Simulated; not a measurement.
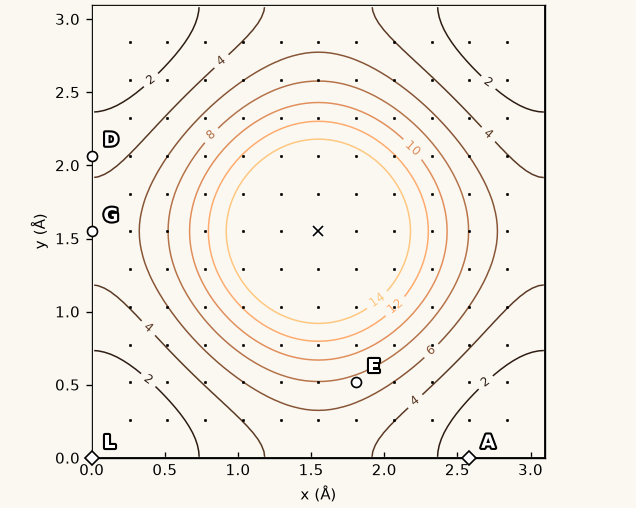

Al2Ru (I4/mmm, No. 139; 9 atoms in the cell). 
- Gamma surface: rigid slide across a plane, one fault a cell; the plane is (0 0 1) of the conventional cell, and the faces at the cut hold Al and Al.
- Places are given modulo a cell vector. The map is drawn in real space over the plane of the slide.
- Nothing is relaxed (rigid halves, spacing across the cut fixed).
- Grid: 12 × 12 points; 27 points were computed and 116 follow by symmetry. At 1 point there is no value (left out of the scan, as a rule where atoms come close).
- Energies are in J/m², from the lowest grid point.
- Computed with DFT LDA, scalar-relativistic, plane waves, PAW. Settings: cutoff 420 eV, k-mesh 13×13×3 in the order of the run's cell vectors, gaussian smearing 0.15 eV, no spin polarisation.

Drawn: contour lines labelled in J/m² (none above 14), crosses at grid points without a value, dots at the grid points, the outline of one cell of the plane, lettered points. Between grid points the surface is interpolated.

Question: Is L the lowest point of the computed grid?

Answer: Yes. L, at (0/12, 0/12) of the cell vectors, has the lowest energy of the grid.

Question: What kind of point is each of A, E, G, L: minimum, saddle, maximum or slope?

Answer: A: on a slope; E: on a slope; G: saddle point; L: minimum. (In these two coordinates alone; a stationary point may lie a little off the grid point.)

PAW datasets: the set soft_1.

Timing: the run behind this (9 atoms in its input) took 7.5 min of wall time on 4 threads of AMD EPYC 7R43 (Zen 3). Command: `dft run input.yaml --threads 4 --pin off --max-ram 8192MiB --backend cpu --events-out ev --progress --plain --runs-dir out`. The host was shared, so the time is rough. The program was a development build.
